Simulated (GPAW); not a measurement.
# PbSe (Pm-3m) in GPAW: single point with PBE

Aim: the single point of PbSe with PBE.

All numbers are computed with GPAW 26.7.0; they aren't measurements. Logs are shortened: lines on timing, memory, paths and dates and some standing lists are left out, and cuts for length are marked. The log counts tension as positive stress, the text compression.

**1. The structure**

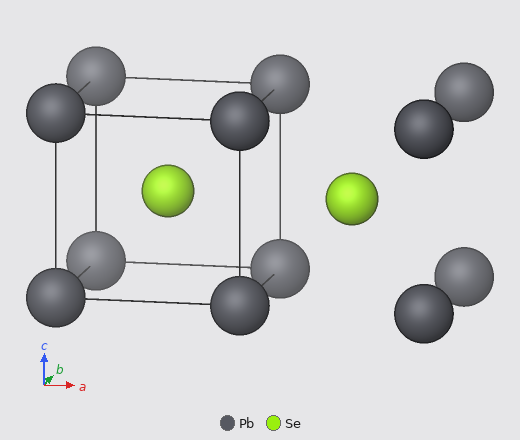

The structure, seen slightly off an axis (lead dark grey, selenium green).

Measurements of this composition are mostly on another form, of space group No. 225.

**2. Single point, PBE**

The input, run.py:

```python
from ase.io import read
from gpaw import PW
from gpaw.dft import DFT

atoms = read('PbSe.cif')

dft = DFT(atoms,
          mode=PW(600),
          xc='PBE',
          kpts={'size': (7, 7, 7), 'gamma': True},
          occupations={'name': 'fermi-dirac', 'width': 0.05},
          nbands=19,
          convergence={'density': 1e-05, 'energy': 1e-05},
          maxiter=150,
          txt='gpaw.txt')
print(f'Energy: {dft.calculate_energy():.6f} eV')
print('Forces (eV/A):')
print(dft.calculate_forces().round(4))
print('Stress (eV/A^3):', dft.calculate_stress().round(6))
dft.write_gpw_file('gs.gpw')
```

The input, PbSe.cif:

```cif
data_PbSe
_cell_length_a 3.78432200
_cell_length_b 3.78432200
_cell_length_c 3.78432200
_cell_angle_alpha 90.00000000
_cell_angle_beta 90.00000000
_cell_angle_gamma 90.00000000
_space_group_name_H-M_alt 'P1'
_space_group_name_Hall 'P 1'
_space_group_IT_number 1
loop_
_space_group_symop_operation_xyz
'x,y,z'
loop_
_atom_site_label
_atom_site_type_symbol
_atom_site_symmetry_multiplicity
_atom_site_Wyckoff_symbol
_atom_site_fract_x
_atom_site_fract_y
_atom_site_fract_z
_atom_site_occupancy
Pb1 Pb 1 a 0.0000000000 0.0000000000 0.0000000000 1
Se1 Se 1 a 0.5000000000 0.5000000000 0.5000000000 1
```

Potentials or basis: GPAW PAW data sets (gpaw-data 1.2.1), pw.

Run with:

```console
OMP_NUM_THREADS=1 python run.py
```

gpaw.txt:

```text
Diagonalizing LCAO Hamiltonian
Converting LCAO to pw mode
   .--------.
  /|        |
 * |        |
 | |   Se   |
 | |        |
 | .--------.
 |/        /
 Pb-------*

Atoms  # Å, Bohr magnetons
|   | symbol |        x |        y |        z |    initial magnetic moments |
|---|--------|----------|----------|----------|-----------------------------|
| 0 |     Pb | 0.000000 | 0.000000 | 0.000000 | ( 0.0000,  0.0000,  0.0000) |
| 1 |     Se | 1.892161 | 1.892161 | 1.892161 | ( 0.0000,  0.0000,  0.0000) |

Unit cell  # Å
| periodic |        x |        y |        z |  lengths |    angles |
|----------|----------|----------|----------|----------|-----------|
|      yes | 3.784322 | 0.000000 | 0.000000 | 3.784322 | 90.000000 |
|      yes | 0.000000 | 3.784322 | 0.000000 | 3.784322 | 90.000000 |
|      yes | 0.000000 | 0.000000 | 3.784322 | 3.784322 | 90.000000 |

Number of symmetries: 48
Symmetry operations  # r_c * U_cc + t_c -> r_c
|    | kind |            matrix            |
|----|------|------------------------------|
|  0 |  E   |  1, 0, 0,  0, 1, 0,  0, 0, 1 |
|  1 |  σ   |  1, 0, 0,  0, 1, 0,  0, 0,-1 |
|  2 |  σ   |  1, 0, 0,  0, 0, 1,  0, 1, 0 |
|  3 |  C4  |  1, 0, 0,  0, 0, 1,  0,-1, 0 |
|  4 |  C4  |  1, 0, 0,  0, 0,-1,  0, 1, 0 |
|  5 |  σ   |  1, 0, 0,  0, 0,-1,  0,-1, 0 |
|  6 |  σ   |  1, 0, 0,  0,-1, 0,  0, 0, 1 |
|  7 |  C2  |  1, 0, 0,  0,-1, 0,  0, 0,-1 |
|  8 |  σ   |  0, 1, 0,  1, 0, 0,  0, 0, 1 |
|  9 |  C2  |  0, 1, 0,  1, 0, 0,  0, 0,-1 |
| 10 |  C3  |  0, 1, 0,  0, 0, 1,  1, 0, 0 |
| 11 |  S6  |  0, 1, 0,  0, 0, 1, -1, 0, 0 |
| 12 |  S6  |  0, 1, 0,  0, 0,-1,  1, 0, 0 |
| 13 |  C3  |  0, 1, 0,  0, 0,-1, -1, 0, 0 |
| 14 |  C4  |  0, 1, 0, -1, 0, 0,  0, 0, 1 |
| 15 |  S4  |  0, 1, 0, -1, 0, 0,  0, 0,-1 |
| 16 |  C3  |  0, 0, 1,  1, 0, 0,  0, 1, 0 |
| 17 |  S6  |  0, 0, 1,  1, 0, 0,  0,-1, 0 |
| 18 |  σ   |  0, 0, 1,  0, 1, 0,  1, 0, 0 |
| 19 |  C4  |  0, 0, 1,  0, 1, 0, -1, 0, 0 |
| 20 |  C2  |  0, 0, 1,  0,-1, 0,  1, 0, 0 |
| 21 |  S4  |  0, 0, 1,  0,-1, 0, -1, 0, 0 |
| 22 |  S6  |  0, 0, 1, -1, 0, 0,  0, 1, 0 |
| 23 |  C3  |  0, 0, 1, -1, 0, 0,  0,-1, 0 |
| 24 |  S6  |  0, 0,-1,  1, 0, 0,  0, 1, 0 |
| 25 |  C3  |  0, 0,-1,  1, 0, 0,  0,-1, 0 |
| 26 |  C4  |  0, 0,-1,  0, 1, 0,  1, 0, 0 |
| 27 |  σ   |  0, 0,-1,  0, 1, 0, -1, 0, 0 |
| 28 |  S4  |  0, 0,-1,  0,-1, 0,  1, 0, 0 |
| 29 |  C2  |  0, 0,-1,  0,-1, 0, -1, 0, 0 |
| 30 |  C3  |  0, 0,-1, -1, 0, 0,  0, 1, 0 |
| 31 |  S6  |  0, 0,-1, -1, 0, 0,  0,-1, 0 |
| 32 |  C4  |  0,-1, 0,  1, 0, 0,  0, 0, 1 |
| 33 |  S4  |  0,-1, 0,  1, 0, 0,  0, 0,-1 |
| 34 |  S6  |  0,-1, 0,  0, 0, 1,  1, 0, 0 |
| 35 |  C3  |  0,-1, 0,  0, 0, 1, -1, 0, 0 |
| 36 |  C3  |  0,-1, 0,  0, 0,-1,  1, 0, 0 |
| 37 |  S6  |  0,-1, 0,  0, 0,-1, -1, 0, 0 |
| 38 |  σ   |  0,-1, 0, -1, 0, 0,  0, 0, 1 |
| 39 |  C2  |  0,-1, 0, -1, 0, 0,  0, 0,-1 |
| 40 |  σ   | -1, 0, 0,  0, 1, 0,  0, 0, 1 |
| 41 |  C2  | -1, 0, 0,  0, 1, 0,  0, 0,-1 |
| 42 |  C2  | -1, 0, 0,  0, 0, 1,  0, 1, 0 |
| 43 |  S4  | -1, 0, 0,  0, 0, 1,  0,-1, 0 |
| 44 |  S4  | -1, 0, 0,  0, 0,-1,  0, 1, 0 |
| 45 |  C2  | -1, 0, 0,  0, 0,-1,  0,-1, 0 |
| 46 |  C2  | -1, 0, 0,  0,-1, 0,  0, 0, 1 |
| 47 |  i   | -1, 0, 0,  0,-1, 0,  0, 0,-1 |

BZ-sampling:
  Number of BZ points: 343
  Number of IBZ points: 20

  Monkhorst-Pack size: [7, 7, 7]
  Monkhorst-Pack shift: [0, 0, 0]

K-points  # in reciprocal-cell coordinates
|     |                                coordinates |     weight |
|-----|--------------------------------------------|------------|
|   0 | (  0.00000000,   0.00000000,   0.00000000) | 0.00291545 |
|   1 | (  0.14285714,   0.00000000,   0.00000000) | 0.01749271 |
|   2 | (  0.14285714,   0.14285714,   0.00000000) | 0.03498542 |
|   3 | (  0.14285714,   0.14285714,   0.14285714) | 0.02332362 |
|   4 | (  0.28571429,   0.00000000,   0.00000000) | 0.01749271 |
|   5 | (  0.28571429,   0.14285714,   0.00000000) | 0.06997085 |
|   6 | (  0.28571429,   0.14285714,   0.14285714) | 0.06997085 |
|   7 | (  0.28571429,   0.28571429,   0.00000000) | 0.03498542 |
|   8 | (  0.28571429,   0.28571429,   0.14285714) | 0.06997085 |
|   9 | (  0.28571429,   0.28571429,   0.28571429) | 0.02332362 |
| ... |                                            |            |
|  19 | (  0.42857143,   0.42857143,   0.42857143) | 0.02332362 |

Plane wave coefficients: 1839
Cutoff: 600.0 eV

Spin-components: 1 (collinear spins)
Bands:           19
Projectors:      11
Spin-degeneracy: 2
Datatype:        complex128

Parallelization:
  kpt:    1
  domain: 1
  band:   1

Density:
  Valence electrons: 20.0
  Components: 1
  Grid points: [24 24 24]
  Charge: 0.0  # |e|

Potential:
  Grid points: [24 24 24]

species:
  Pb:
    name:    Lead
    Z:       82.0
    valence: 14
    core:    68
    charge:  0.0  # [|e|]
    compensation charges:
      type: gauss
      rc: 0.38  # [Å]
      lmax: 2
    cutoffs:
      filter: 2.36  # [Å]
      core: 2.43  # [Å]
    projectors
    | kind |    occ | energy [eV] | rcut [Å] |
    |------|--------|-------------|----------|
    |   6s |  2.000 |     -11.969 |    1.259 |
    |   6p |  2.000 |      -3.506 |    1.275 |
    |   5d | 10.000 |     -21.211 |    1.217 |
    |    s |        |      15.243 |    1.259 |
    |    p |        |      23.705 |    1.275 |
    |    d |        |       6.001 |    1.217 |

    Using partial waves for Pb as LCAO basis

  Se:
    name:    Selenium
    Z:       34.0
    valence: 6
    core:    28
    charge:  0.0  # [|e|]
    compensation charges:
      type: gauss
      rc: 0.27  # [Å]
      lmax: 2
    cutoffs:
      filter: 1.77  # [Å]
      core: 2.67  # [Å]
    projectors
    | kind |    occ | energy [eV] | rcut [Å] |
    |------|--------|-------------|----------|
    |   4s |  2.000 |     -17.277 |    0.847 |
    |   4p |  4.000 |      -6.512 |    1.005 |
    |    s |        |       9.935 |    0.847 |
    |    p |        |      20.699 |    1.005 |
    |    d |        |       0.000 |    0.847 |

    Using partial waves for Se as LCAO basis

Reference energy: -633377.995495  # eV

eigensolver:
  PPCG
  Converge bands: occupied
  niter=2

density mixing:
  MSR1-Mixer
  Pratt-step length: 0.05
  Maximum mixing coefficient: 0.75
  Old densities: 10
  SVD Regularization: 0.005
  Good broyden scale: 1.0
  Trust region scale: 1.0
  Backstep threshold: 4.0
  History deletion threshold: 6.0
  Fourier metric: weight=20.0, sigma=0.015

occupation numbers:
  Fermi-Dirac:
    width: 0.0500  # eV

poisson solver:
  ecut: 4800.0  # eV

xc functional:
  name: PBE with 2 nearest neighbor stencil

convergence criteria:
- Maximum integral of absolute [dens]ity change: 1e-05 electrons / valence electron
- Maximum [total energy] change in last 3 cyles: 1e-05 eV / valence electron
- Maximum integral of absolute [eigenst]ate change: 4e-08 eV^2 / valence electron
maximum number of iterations: 150

SCF iterations
|iter     | |      energy | eigst |  dens |
|---------|-|-------------|-------|-------|
|iter:   1| |   -8.356456 | -0.27 |       |
|iter:   2| |   -8.249570 | -2.19 | -1.18 |
|iter:   3| |   -7.937942 | -1.74 | -1.23 |
|iter:   4| |   -7.931739 | -3.60 | -1.90 |
|iter:   5| |   -7.931693 | -4.17 | -2.22 |
|iter:   6| |   -7.931697c| -5.53 | -3.21 |
|iter:   7| |   -7.931702c| -6.32 | -3.60 |
|iter:   8| |   -7.931701c| -7.67c| -4.54 |
|iter:   9| |   -7.931701c| -7.49c| -4.92 |
|iter:  10| |   -7.931701c| -8.25c| -5.79c|
SCF steps: 10
Energy contributions relative to reference atoms: (reference = -633377.995495)

Energy contributions:
  Kinetic:          14.778289
  Coulomb:         -15.242387
  Zero:             -0.065260
  External:          0.000000
  Xc:               -7.396975
  Entropy:          -0.010735
  Spinorbit:         0.000000
  ----------------------------
  Free energy:      -7.937069
  Extrapolated:     -7.931701

Forces  # eV/Ang
|        x |        y |        z |
|----------|----------|----------|
| -0.00000 | -0.00000 | -0.00000 |  # Pb   0
|  0.00000 |  0.00000 |  0.00000 |  # Se   1

Stress tensor  # eV/Ang^3
|        x |        y |        z |
|----------|----------|----------|
| 0.002255 | 0.000000 | 0.000000 |
| 0.000000 | 0.002255 | 0.000000 |
| 0.000000 | 0.000000 | 0.002255 |

Writing to gs.gpw (mode='')

  __  _  _
 | _ |_)|_||  |
 |__||  | ||/\| - 26.7.0

Input parameters:
  mode=PW(ecut=600.0),
  convergence={'density': 1e-05, 'energy': 1e-05},
  kpts=MonkhorstPack(size=(7, 7, 7), gamma=True),
  maxiter=150,
  nbands=19,
  occupations=Occupations(name='fermi-dirac', width=0.05),
  xc=XC(name='PBE')
# Writing to gs.gpw (mode='')
```

Wall time 10 s (1 thread of INTEL XEON PLATINUM 8581C at 2.10GHz (Emerald Rapids), shared host); peak memory 0.16 GiB.

What came out:

- Free energy: -7.9371 eV
- Pressure: -0.4 GPa
- Band gap on the k mesh: none (metal or under the smearing width)

Levels at points of the mesh, in eV from the Fermi level:
```tsv
k point	band 6	band 7	band 8	band 9	band 10	band 11	band 12	band 13	band 14	band 15
(0.00, 0.00, 0.00)	-13.16	-6.96	-1.47	-1.47	-1.47	5.17	5.17	6.07	6.07	6.07
```

**3. The reference run**

An earlier run on the cell as given: functional PBE; potentials or basis GPAW PAW data sets (gpaw-data 1.2.1); cutoff 600 eV; basis pw; k mesh 7 × 7 × 7; occupations fermi-dirac, width 0.05 eV; no spin polarisation.

* Pressure: -0.4 GPa
* Band gap on the k mesh: none (metal or under the smearing width)
